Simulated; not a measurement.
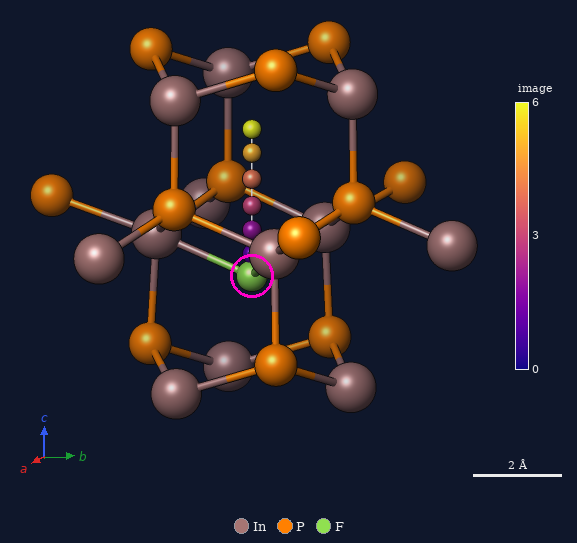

A search for the minimum-energy path of a defect cell of composition In$_{16}$P$_{16}$F (cell charge −1) (33 atoms in the cell) by the nudged elastic band. Images are numbered from 0 (start) to 6 (end). The start is drawn whole; smaller spheres mark the moving atoms (F) in the later images, joined by lines and coloured by the number of the image. A ball-and-stick model of the atoms within 5.3 Å of the middle of the path, seen slightly off an axis. The moving atom is ringed, with any periodic copies. Bonds to atoms that aren't drawn are left out.

These are results of DFT PBEsol, scalar-relativistic, plane waves, PAW, not measurements. Set-up: plane-wave cutoff 420 eV; k-point mesh 2 × 2 × 2; Gaussian smearing 0.02 eV; 5 movable images; climbing image.

**Describe the path and its energy.**

The F atom travels furthest, 3.41 Å from end to end, along +c, on a straight line. At the highest image its nearest neighbour (In) is 2.39 Å away, against 2.44 Å at the start, and the surrounding atoms stand up to 0.11 Å off the mean of their end positions. The two ends have the same energy, and the highest point, image 3, lies 1.15 eV above the start. The band is converged.

Limits of the set-up: the periodic images lie only 8.3 Å apart, so the values are limited by the cell's size; the cell is charged, on a uniform background, and energies carry no finite-size correction.

The run took 8.8 min on 4 threads of Intel(R) Xeon(R) 6975P-C (Granite Rapids), on a shared host, peak memory 5.8 GiB.
